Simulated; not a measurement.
# Calculations on Ca$_{12}$O

**1. Relaxation**

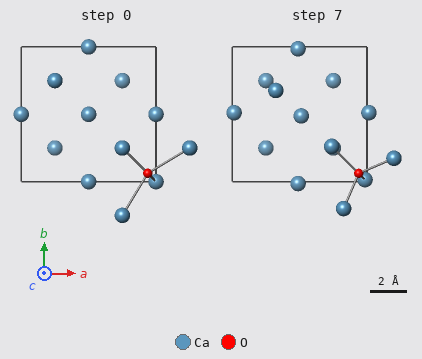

The structure of a slab of composition Ca12O (cut from the Fm-3m phase) before (left) and after (right) a constrained relaxation, at one scale.

A ball-and-stick model of the cell of the calculation, outlined in the plane, without the vacuum, seen along the c axis.

Case: O at the far end of a hop. The slab is the (1 0 0) face of Ca with O on it. 4 atoms are held fixed.

Theory: DFT PBE+D3(BJ), scalar-relativistic, plane waves, PAW.

Input
```yaml
crystal:
  lattice:
    - [7.6870051148, 0.0, 0.0]
    - [0.0, 7.6870051148, 0.0]
    - [0.0, 0.0, 24.4355334437]
  atoms:
    - { symbol: Ca, position: [0.25, 0.25, 0.3478540798] }
    - { symbol: Ca, position: [0.25, 0.75, 0.3478540798] }
    - { symbol: Ca, position: [0.75, 0.25, 0.3478540798] }
    - { symbol: Ca, position: [0.75, 0.75, 0.3478540798] }
    - { symbol: Ca, position: [0.5, 0.5, 0.4575497824] }
    - { symbol: Ca, position: [0.5, 0.0, 0.4575497824] }
    - { symbol: Ca, position: [0.0, 0.5, 0.4575497824] }
    - { symbol: Ca, position: [0.0, 0.0, 0.4575497824] }
    - { symbol: Ca, position: [0.75, 0.75, 0.5672782182] }
    - { symbol: Ca, position: [0.75, 0.25, 0.5672782182] }
    - { symbol: Ca, position: [0.25, 0.75, 0.5672782182] }
    - { symbol: Ca, position: [0.25, 0.25, 0.5672782182] }
    - { symbol: O, position: [0.9382631985, 1.062722916, 0.552883836] }
basis:
  ecutwfc: 420
kpoints:
  mp_grid: { grid: [4, 4, 1] }
hamiltonian:
  xc: pbe
  dispersion: d3bj
scf:
  occupations: { method: gaussian, width: 0.1 }
output:
  forces: true
  eigenvalues: true
  write_density: true
  write_potential: true
  elf: true
  volumetric_format: npy
relax:
  adjacent_minimum: "off"
  f_tol: 0.02
  max_steps: 70
  constraints: [{ sites: [0, 1, 2, 3] }]
efield:
  axis: 3
  dipole_correction: true
  ramp_width: 0.04
```

Run as
```bash
dft run input.yaml --threads 4 --pin off --max-ram 10240MiB --backend cpu --events-out ev --progress --plain --runs-dir out
```

> What changed between the two?

After 7 geometry steps the energy has fallen by 0.867 eV per cell of the calculation. The largest force component goes from 0.99 to 0.0069 eV/Å. The largest move is that of Ca11, 0.81 Å at 79° to the normal (+c side). Largest moves by element: Ca 0.81 Å, O 0.01 Å. The cell stays as it was. Among the contacts that change: Ca9–O13 2.828 → 2.225 Å, Ca12–O13 2.818 → 2.225 Å, Ca8–Ca12 3.818 → 3.390 Å, Ca10–O13 2.071 → 2.200 Å. Among the angles between lasting bonds that change: Ca9–O13–Ca12 148.7° → 131.4°, Ca9–O13–Ca10 102.2° → 109.6°, Ca10–O13–Ca12 102.6° → 109.6°. Cost: 85 s on 4 threads of AMD EPYC 9R45 (Zen 5), on a shared host, peak memory 2.8 GiB.

Limits of the set-up: the periodic images lie only 7.7 Å apart, so the values are limited by the cell's size.

**2. Relaxation**

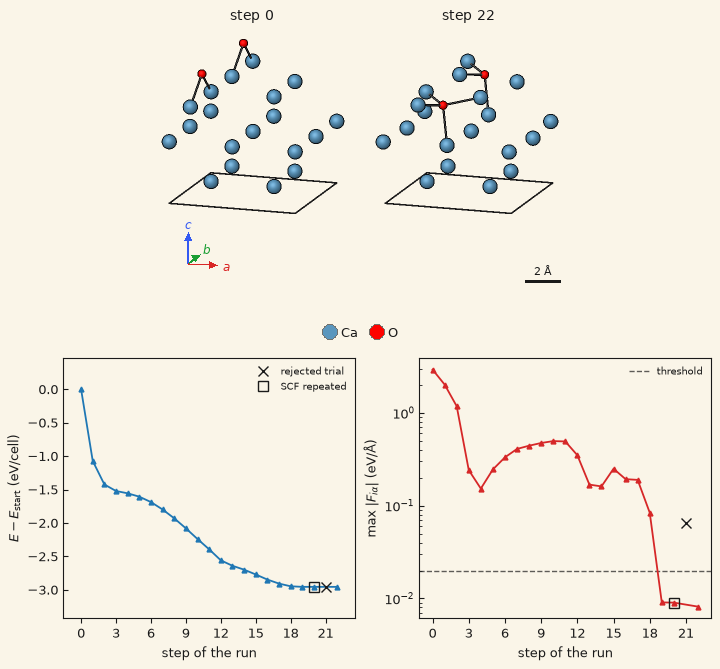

First and last geometry of a constrained relaxation of a slab of composition Ca₁₂O (cut from the Fm-3m phase), with the history of the run. The picture is a ball-and-stick view of the cell of the calculation, outlined in the plane, without the vacuum, seen slightly off an axis.

Case: O put near a bridge Ca-Ca site. The slab is the (1 0 0) face of Ca with O on it. 4 atoms are held fixed.

Theory: DFT PBE+D3(BJ), scalar-relativistic, plane waves, PAW.

Input file:
```yaml
crystal:
  lattice:
    - [7.6870051148, 0.0, 0.0]
    - [0.0, 7.6870051148, 0.0]
    - [0.0, 0.0, 24.4355334437]
  atoms:
    - { symbol: Ca, position: [0.25, 0.25, 0.3478540798] }
    - { symbol: Ca, position: [0.25, 0.75, 0.3478540798] }
    - { symbol: Ca, position: [0.75, 0.25, 0.3478540798] }
    - { symbol: Ca, position: [0.75, 0.75, 0.3478540798] }
    - { symbol: Ca, position: [0.5, 0.5, 0.4575497824] }
    - { symbol: Ca, position: [0.5, 0.0, 0.4575497824] }
    - { symbol: Ca, position: [0.0, 0.5, 0.4575497824] }
    - { symbol: Ca, position: [0.0, 0.0, 0.4575497824] }
    - { symbol: Ca, position: [0.75, 0.75, 0.5672782182] }
    - { symbol: Ca, position: [0.75, 0.25, 0.5672782182] }
    - { symbol: Ca, position: [0.25, 0.75, 0.5672782182] }
    - { symbol: Ca, position: [0.25, 0.25, 0.5672782182] }
    - { symbol: O, position: [0.2578053805, 1.0045531386, 0.6294827125] }
basis:
  ecutwfc: 420
kpoints:
  mp_grid: { grid: [4, 4, 1] }
hamiltonian:
  xc: pbe
  dispersion: d3bj
scf:
  occupations: { method: gaussian, width: 0.1 }
output:
  forces: true
  eigenvalues: true
  write_density: true
  write_potential: true
  elf: true
  volumetric_format: npy
relax:
  adjacent_minimum: "off"
  f_tol: 0.02
  max_steps: 70
  constraints: [{ sites: [0, 1, 2, 3] }]
efield:
  axis: 3
  dipole_correction: true
  ramp_width: 0.04
```

Command:
```bash
dft run input.yaml --threads 4 --pin off --max-ram 10240MiB --backend cpu --events-out ev --progress --plain --runs-dir out
```

Q: What do the curves and the structures tell?

A: It converged. The energy falls by 2.955 eV per cell of the calculation in 20 accepted moves (22 points after the start). Largest force component: 2.9 eV/Å at the start, 0.0082 eV/Å at the end. The line search rejected the trial step at point 21 of the run, counted from 0. 1 step only repeated the SCF at the same geometry. The forces were under the threshold at step 19 (counted from 0), but the run went on from there. The largest move is that of O13, 2.37 Å at 38° to the normal (−c side). By element the largest moves are O 2.37 Å, Ca 0.81 Å. The cell stays as it was. Some distances before and after: Ca10–O13 4.493 → 2.227 Å, Ca6–O13 4.595 → 2.338 Å, Ca6–Ca10 3.818 → 3.391 Å, Ca11–O13 2.478 → 2.224 Å. New near contacts form: Ca10–O13 (4.49 → 2.23 Å), Ca6–O13 (4.60 → 2.34 Å). Among the angles between lasting bonds that change: Ca11–O13–Ca12 103.3° → 109.6°. Cost: 3.8 min on 4 threads of AMD EPYC 9R45 (Zen 5), with other jobs on the host, peak memory 2.8 GiB.

Limits of the set-up: the periodic images lie only 7.7 Å apart, so the values are limited by the cell's size.

**3. Path**

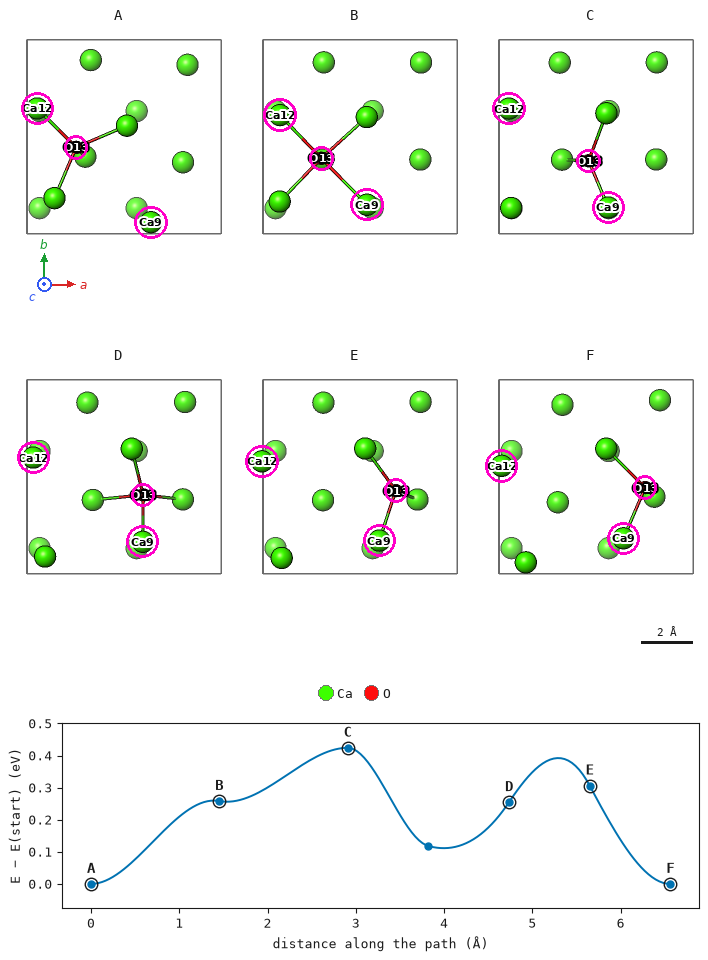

A nudged-elastic-band calculation for a slab of composition Ca12O (cut from the Fm-3m phase) (13 atoms in the cell). Images are numbered from 0 (start) to 6 (end). Frames A to F are images 0, 1, 2, 4, 5, 6. Style: ball-and-stick. Shown: the simulation cell, with the vacuum cut short (origin moved), along the c axis. The atoms that move most are ringed. Bonds to atoms that aren't drawn are left out.

Method: DFT PBE+D3(BJ), scalar-relativistic, plane waves, PAW. Set-up: plane-wave cutoff 420 eV; k-point mesh 4 × 4 × 1; Gaussian smearing 0.1 eV; 5 movable images; climbing image.

### Read off the barrier and say what moves.

The barrier is about 0.42 eV in both directions, with image 2 at the top; the ends have the same energy. The profile has 2 maxima (images 2, 5) with a dip at image 3 (+0.12 eV), so the process runs in steps. The path has more than one stage, and so few images may leave a stage unresolved. The O atom travels furthest, 3.84 Å from end to end, on a path that bends up to 0.98 Å away from the straight line. At the highest image its nearest neighbour (Ca) is 2.11 Å away, against 2.20 Å at the start, and the surrounding atoms stand up to 0.62 Å off the mean of their end positions. The band converged in 22 iterations. The largest component of the band force went from 44 to 0.019 eV/Å. The climbing image converged on the top of the path. Its curvatures weren't checked.

Limits of the set-up: the periodic images lie only 7.7 Å apart, so the values are limited by the cell's size.
